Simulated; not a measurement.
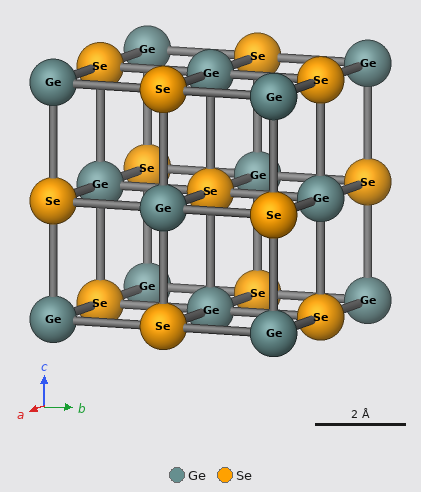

The starting structure (ball-and-stick view of the cell 4 times as large as that of the calculation, set on its symmetry axes, seen slightly off an axis).

Run report: GeSe, geometry relaxation (part 1 of 2)

GeSe (Fm-3m, 2 atoms in the cell), computed with DFT LDA, scalar-relativistic, plane waves, PAW, no spin polarisation.

The structure derives from a Materials Project entry. It belongs to a series of runs on one base structure; here: relaxed at 18 GPa.

Input
```yaml
crystal:
  lattice:
    - [0.0, 2.6825779145, 2.6825779145]
    - [2.6825779145, 0.0, 2.6825779145]
    - [2.6825779145, 2.6825779145, 0.0]
  atoms:
    - { symbol: Ge, position: [0.0, 0.0, 0.0] }
    - { symbol: Se, position: [0.5, 0.5, 0.5] }
basis:
  ecutwfc: 420
kpoints:
  mp_grid: { grid: [12, 12, 12] }
hamiltonian:
  xc: lda
scf:
  occupations: { method: fixed }
output:
  forces: true
  stress: true
  eigenvalues: true
relax:
  adjacent_minimum: "off"
  f_tol: 0.001
  max_steps: 60
  cell: { stress_tol: 0.02, p_target: 18.0 }
```

Run on 1 thread of Arm Neoverse V1, 24 GiB of memory available, shared host.

Launch command:
```bash
dft run input.yaml --threads 1 --pin off --max-ram 3072MiB --backend cpu --events-out ev --progress --plain --runs-dir out
```

What the program printed
```
Engine: dft, aarch64-unknown-linux-gnu
Pseudopotentials: kind: paw
Pseudopotential: Ge, paw, valence charge 14, recommended cutoff 420 eV (normal), Ge.paw
Pseudopotential: Se, paw, valence charge 16, recommended cutoff 420 eV (normal), Se.paw
Functional definition: SPW92
  exchange = slater_x
  correlation = pw_c
Crystal: 2 atoms, lattice volume = 38.609 Å³
Basis set: ecut = 420 eV, 749 PW (Γ)
Bands: 19, of which v1, the nominal top of the filled ones, is band 15 counted from 1 (14 counted from 0)
Symmetry: 48 space group operations
Space group: Fm-3m (ITA 225), of the structure as read, at distance tolerance 3.4e-5 Å
k-points: 72 of 1728
Non-local potential: Ge, projectors of the file, l = 0: 2, l = 1: 2, l = 2: 3, l = 3: 1
Non-local potential: Se, projectors of the file, l = 0: 2, l = 1: 2, l = 2: 3, l = 3: 1
PAW form: soft (Blöchl's): semilocal exchange-correlation on the pseudo side does not see the compensation charge
PAW frozen core: Ge, regenerated for the run's functional, and the local potential with it (the file was generated under x = pbe(κ = 0.804, μ = 0.2195149727645171), c = pbe(β = 0.06672455060314922))
PAW frozen core: Se, regenerated for the run's functional, and the local potential with it (the file was generated under x = pbe(κ = 0.804, μ = 0.2195149727645171), c = pbe(β = 0.06672455060314922))
PAW one-centre angular grid: Ge, 590 points (default); XC on 64 Gauss nodes
PAW one-centre angular grid: Se, 590 points (default); XC on 64 Gauss nodes
Initial density: superposition of atomic densities (neutral atoms: chi_scale 0, normalization atom), corrected by the library's trained network
Initial wavefunctions: pseudopotential atomic-orbital guess
Functional: x = slater, c = lda
SCF iter   1: F=—  HF=-9599.385147 eV  |F-HF|=—  |Δ(HF+E_count)|=         —  Δρ=5.51e-3  dr2=4.78e-3  ethr=1.77e-3  ⟨swp⟩=4.2  Hψ=5428  notcnv=0  defer=79
preconditioner: auto → none  [insulator: Δε(μ)=0.421 eV  Ē_g=20.118 eV  n_scr=14 (ndim 8)  ℏωp=26.7 eV  f_vac=0.004  ε∞_Penn≈2.8]
SCF iter   2: F=—  HF=-9599.382614 eV  |F-HF|=—  |Δ(HF+E_count)|=   2.53e-3  Δρ=2.31e-3  dr2=8.58e-4  ethr=1.59e-5  ⟨swp⟩=3.0  Hψ=2770  notcnv=0  defer=140
SCF iter   3: F=—  HF=-9599.382385 eV  |F-HF|=—  |Δ(HF+E_count)|=   2.29e-4  Δρ=5.83e-4  dr2=1.34e-4  ethr=2.86e-6  ⟨swp⟩=3.0  Hψ=2561  notcnv=0  defer=139
SCF iter   4: F=—  HF=-9599.382335 eV  |F-HF|=—  |Δ(HF+E_count)|=   4.97e-5  Δρ=1.02e-4  dr2=3.07e-6  ethr=4.46e-7  ⟨swp⟩=2.6  Hψ=2396  notcnv=0  defer=109
SCF iter   5: F=—  HF=-9599.382335 eV  |F-HF|=—  |Δ(HF+E_count)|=   7.45e-7  Δρ=2.31e-5  dr2=1.13e-7  ethr=1.02e-8  ⟨swp⟩=2.0  Hψ=1982  notcnv=0
SCF iter   6: F=—  HF=-9599.382335 eV  |F-HF|=—  |Δ(HF+E_count)|=   5.47e-8  Δρ=1.66e-5  dr2=5.74e-8  ethr=3.33e-10  ⟨swp⟩=5.2  Hψ=6179  notcnv=0
SCF iter   7: F=-9599.382335 eV  HF=-9599.382335 eV  |F-HF|=6.20e-10  |Δ(HF+E_count)|=   8.14e-8  Δρ=8.64e-7  dr2=1.73e-10  ethr=1.91e-10  ⟨swp⟩=4.0  Hψ=4494  notcnv=0
SCF 1 converged in 7 iterations: F = -9599.382335 eV  dr2 = 1.73e-10
  greatest PAW one-centre occupation: 1.000 electrons in one spin orbital (limit 2), on the Se atom at site 1 (counted from 0), in its partial waves of l = 2
relax step   1: F+E_penalty+E_count = -9599.38233471 eV  Δ(F+E_penalty+E_count) = +0.000e0 eV  max|allowed force component| = 7.889e-30 eV/Å  Δτ_max = 0.0000 Å  P = +7.007 GPa  Ω = 38.609 Å³  (7 SCF iters, dr2 threshold 1.00e-7 eV, accepted)
Crystal: 2 atoms, lattice volume = 33.251 Å³
Basis set: ecut = 420 eV, 645 PW (Γ)
Initial density: handed on by an earlier stage of this run
Initial wavefunctions: those handed on with the density
iter 1 solved again at ethr=1.05e-4 eV; its pass at ethr=3.10e-3 eV (dr2=3.15e-2 eV) is discarded
SCF iter   1: F=—  HF=-9598.869464 eV  |F-HF|=—  |Δ(HF+E_count)|=         —  Δρ=8.01e-3  dr2=3.14e-2  ethr=1.05e-4  ⟨swp⟩=1.0  Hψ=7003  notcnv=0  defer=34
preconditioner: auto → none  [insulator: Δε(μ)=0.094 eV  Ē_g=20.925 eV  n_scr=14 (ndim 8)  ℏωp=28.8 eV  f_vac=0.000  ε∞_Penn≈2.9]
SCF iter   2: F=—  HF=-9598.859600 eV  |F-HF|=—  |Δ(HF+E_count)|=   9.86e-3  Δρ=2.92e-3  dr2=2.51e-3  ethr=1.05e-4  ⟨swp⟩=3.1  Hψ=2159  notcnv=0  defer=139
SCF iter   3: F=—  HF=-9598.858827 eV  |F-HF|=—  |Δ(HF+E_count)|=   7.73e-4  Δρ=1.29e-3  dr2=5.00e-4  ethr=8.38e-6  ⟨swp⟩=2.0  Hψ=2480  notcnv=0  defer=139
SCF iter   4: F=—  HF=-9598.858744 eV  |F-HF|=—  |Δ(HF+E_count)|=   8.36e-5  Δρ=1.86e-4  dr2=6.17e-6  ethr=1.67e-6  ⟨swp⟩=2.3  Hψ=2057  notcnv=0  defer=139
SCF iter   5: F=—  HF=-9598.858744 eV  |F-HF|=—  |Δ(HF+E_count)|=   2.68e-7  Δρ=4.73e-5  dr2=1.85e-7  ethr=6.67e-10  ⟨swp⟩=5.2  Hψ=7661  notcnv=0
SCF iter   6: F=-9598.858744 eV  HF=-9598.858744 eV  |F-HF|=1.87e-8  |Δ(HF+E_count)|=   9.50e-8  Δρ=4.95e-6  dr2=5.92e-9  ethr=6.15e-10  ⟨swp⟩=3.4  Hψ=5659  notcnv=0
SCF 2 converged in 6 iterations: F = -9598.858744 eV  dr2 = 5.92e-9
relax step   2: F+E_penalty+E_count = -9598.85874399 eV  Δ(F+E_penalty+E_count) = +5.236e-1 eV  max|allowed force component| = 6.104e-31 eV/Å  Δτ_max = 0.0000 Å  P = +26.663 GPa  Ω = 33.251 Å³  energy of the carried Pulay correction = +1.252e-3 eV  (6 SCF iters, dr2 threshold 2.00e-7 eV, accepted)
Crystal: 2 atoms, lattice volume = 35.417 Å³
Basis set: ecut = 420 eV, 701 PW (Γ)
iter 1 solved again at ethr=2.25e-5 eV; its pass at ethr=3.10e-3 eV (dr2=6.74e-3 eV) is discarded
SCF iter   1: F=—  HF=-9599.152479 eV  |F-HF|=—  |Δ(HF+E_count)|=         —  Δρ=3.55e-3  dr2=6.68e-3  ethr=2.25e-5  ⟨swp⟩=1.2  Hψ=6968  notcnv=0  defer=63
preconditioner: auto → none  [insulator: Δε(μ)=0.100 eV  Ē_g=20.471 eV  n_scr=14 (ndim 8)  ℏωp=27.9 eV  f_vac=0.000  ε∞_Penn≈2.9]
SCF iter   2: F=—  HF=-9599.150530 eV  |F-HF|=—  |Δ(HF+E_count)|=   1.95e-3  Δρ=1.34e-3  dr2=5.98e-4  ethr=2.23e-5  ⟨swp⟩=2.6  Hψ=1910  notcnv=0  defer=138
SCF iter   3: F=—  HF=-9599.150380 eV  |F-HF|=—  |Δ(HF+E_count)|=   1.50e-4  Δρ=5.97e-4  dr2=1.17e-4  ethr=1.99e-6  ⟨swp⟩=2.0  Hψ=2238  notcnv=0  defer=139
SCF iter   4: F=—  HF=-9599.150366 eV  |F-HF|=—  |Δ(HF+E_count)|=   1.42e-5  Δρ=8.47e-5  dr2=1.31e-6  ethr=3.92e-7  ⟨swp⟩=2.1  Hψ=1805  notcnv=0  defer=123
SCF iter   5: F=-9599.150366 eV  HF=-9599.150366 eV  |F-HF|=9.55e-9  |Δ(HF+E_count)|=   3.75e-7  Δρ=2.06e-5  dr2=5.09e-8  ethr=6.67e-10  ⟨swp⟩=6.0  Hψ=6707  notcnv=0
SCF 3 converged in 5 iterations: F = -9599.150366 eV  dr2 = 5.09e-8
relax step   3: F+E_penalty+E_count = -9599.15036643 eV  Δ(F+E_penalty+E_count) = -2.916e-1 eV  max|allowed force component| = 6.968e-30 eV/Å  Δτ_max = 0.0000 Å  P = +17.031 GPa  Ω = 35.417 Å³  energy of the carried Pulay correction = +7.242e-4 eV  (5 SCF iters, dr2 threshold 2.00e-7 eV, accepted)
Crystal: 2 atoms, lattice volume = 35.179 Å³
iter 1 solved again at ethr=2.73e-7 eV; its pass at ethr=3.10e-3 eV (dr2=8.19e-5 eV) is discarded
SCF iter   1: F=—  HF=-9599.124421 eV  |F-HF|=—  |Δ(HF+E_count)|=         —  Δρ=3.69e-4  dr2=7.43e-5  ethr=2.73e-7  ⟨swp⟩=2.0  Hψ=6658  notcnv=0  defer=34
preconditioner: auto → none  [insulator: Δε(μ)=0.029 eV  Ē_g=20.562 eV  n_scr=14 (ndim 8)  ℏωp=28.0 eV  f_vac=0.000  ε∞_Penn≈2.9]
SCF iter   2: F=—  HF=-9599.124398 eV  |F-HF|=—  |Δ(HF+E_count)|=   2.31e-5  Δρ=1.39e-4  dr2=6.36e-6  ethr=2.48e-7  ⟨swp⟩=2.1  Hψ=1808  notcnv=0  defer=108
SCF iter   3: F=—  HF=-9599.124396 eV  |F-HF|=—  |Δ(HF+E_count)|=   2.01e-6  Δρ=6.05e-5  dr2=1.27e-6  ethr=2.12e-8  ⟨swp⟩=2.0  Hψ=2111  notcnv=0  defer=96
SCF iter   4: F=-9599.124396 eV  HF=-9599.124396 eV  |F-HF|=9.09e-11  |Δ(HF+E_count)|=   2.49e-7  Δρ=9.02e-6  dr2=1.69e-8  ethr=6.67e-10  ⟨swp⟩=5.0  Hψ=6452  notcnv=0
SCF 4 converged in 4 iterations: F = -9599.124396 eV  dr2 = 1.69e-8
relax step   4: F+E_penalty+E_count = -9599.12439594 eV  Δ(F+E_penalty+E_count) = +2.597e-2 eV  max|allowed force component| = 1.528e-30 eV/Å  Δτ_max = 0.0000 Å  P = +17.959 GPa  Ω = 35.179 Å³  energy of the carried Pulay correction = +7.808e-4 eV  (4 SCF iters, dr2 threshold 2.00e-7 eV, accepted)
Crystal: 2 atoms, lattice volume = 35.169 Å³
iter 1 solved again at ethr=5.84e-10 eV; its pass at ethr=3.10e-3 eV (dr2=1.75e-7 eV) is discarded
SCF iter   1: F=—  HF=-9599.123264 eV  |F-HF|=—  |Δ(HF+E_count)|=         —  Δρ=2.14e-5  dr2=1.65e-7  ethr=5.84e-10  ⟨swp⟩=2.2  Hψ=6595  notcnv=0
preconditioner: auto → none  [insulator: Δε(μ)=0.030 eV  Ē_g=20.557 eV  n_scr=14 (ndim 8)  ℏωp=28.0 eV  f_vac=0.000  ε∞_Penn≈2.9]
SCF iter   2: F=—  HF=-9599.123264 eV  |F-HF|=—  |Δ(HF+E_count)|=   2.52e-8  Δρ=9.26e-6  dr2=2.33e-8  ethr=5.50e-10  ⟨swp⟩=2.0  Hψ=1608  notcnv=0
SCF iter   3: F=—  HF=-9599.123264 eV  |F-HF|=—  |Δ(HF+E_count)|=   1.09e-9  Δρ=3.88e-6  dr2=4.81e-9  ethr=1.39e-11  ⟨swp⟩=4.9  Hψ=5838  notcnv=0
SCF iter   4: F=-9599.123264 eV  HF=-9599.123264 eV  |F-HF|=9.09e-12  |Δ(HF+E_count)|=   1.26e-9  Δρ=5.03e-7  dr2=3.57e-11  ethr=1.39e-11  ⟨swp⟩=4.2  Hψ=4502  notcnv=0
SCF 5 converged in 4 iterations: F = -9599.123264 eV  dr2 = 3.57e-11
relax step   5: F+E_penalty+E_count = -9599.12326445 eV  Δ(F+E_penalty+E_count) = +1.131e-3 eV  max|allowed force component| = 6.903e-31 eV/Å  Δτ_max = 0.0000 Å  P = +17.999 GPa  Ω = 35.169 Å³  energy of the carried Pulay correction = +7.832e-4 eV  (4 SCF iters, dr2 threshold 4.17e-9 eV, accepted)
Initial wavefunctions: pseudopotential atomic-orbital guess (no wavefunctions were taken with the density)
iter 1 solved again at ethr=7.79e-9 eV; its pass at ethr=3.10e-3 eV (dr2=2.34e-6 eV) is discarded
SCF iter   1: F=—  HF=-9599.122387 eV  |F-HF|=—  |Δ(HF+E_count)|=         —  Δρ=7.27e-5  dr2=3.07e-7  ethr=7.79e-9  ⟨swp⟩=2.9  Hψ=9053  notcnv=0  defer=114
SCF iter   2: F=—  HF=-9599.122386 eV  |F-HF|=—  |Δ(HF+E_count)|=   1.00e-6  Δρ=5.36e-5  dr2=3.53e-7  ethr=1.02e-9  ⟨swp⟩=2.0  Hψ=2448  notcnv=0  defer=109
SCF iter   3: F=—  HF=-9599.122386 eV  |F-HF|=—  |Δ(HF+E_count)|=   4.92e-8  Δρ=1.27e-5  dr2=1.12e-8  ethr=1.02e-9  ⟨swp⟩=2.0  Hψ=2072  notcnv=0  defer=109
SCF iter   4: F=—  HF=-9599.122386 eV  |F-HF|=—  |Δ(HF+E_count)|=  5.57e-10  Δρ=2.94e-6  dr2=1.97e-9  ethr=3.74e-11  ⟨swp⟩=2.0  Hψ=2088  notcnv=0  defer=109
SCF iter   5: F=—  HF=-9599.122386 eV  |F-HF|=—  |Δ(HF+E_count)|=  5.38e-10  Δρ=6.85e-7  dr2=1.44e-10  ethr=6.57e-12  ⟨swp⟩=2.0  Hψ=2448  notcnv=0  defer=109
SCF iter   6: F=—  HF=-9599.122386 eV  |F-HF|=—  |Δ(HF+E_count)|=  4.91e-11  Δρ=1.69e-7  dr2=4.16e-12  ethr=1.00e-12  ⟨swp⟩=2.4  Hψ=1920  notcnv=0  defer=109
SCF iter   7: F=-9599.122386 eV  HF=-9599.122386 eV  |F-HF|=3.64e-12  |Δ(HF+E_count)|=  3.64e-12  Δρ=2.29e-8  dr2=6.59e-14  ethr=1.00e-12  ⟨swp⟩=6.7  Hψ=6699  notcnv=0
SCF 6 converged in 7 iterations: F = -9599.122386 eV  dr2 = 6.59e-14
relax step   6: F+E_penalty+E_count = -9599.12238638 eV  Δ(F+E_penalty+E_count) = +8.781e-4 eV  max|allowed force component| = 1.397e-30 eV/Å  Δτ_max = 0.0000 Å  P = +18.006 GPa  Ω = 35.169 Å³  stress off target by 5.90e-3 GPa  SCF on the basis re-selected at this cell (its energy is not comparable with the rows above)  (7 SCF iters)
```

Cost: the LDA cell relaxation behind this (2 atoms in its input) took 19 s of wall time on one thread of Arm Neoverse V1. The machine was shared, and the program was a development build.
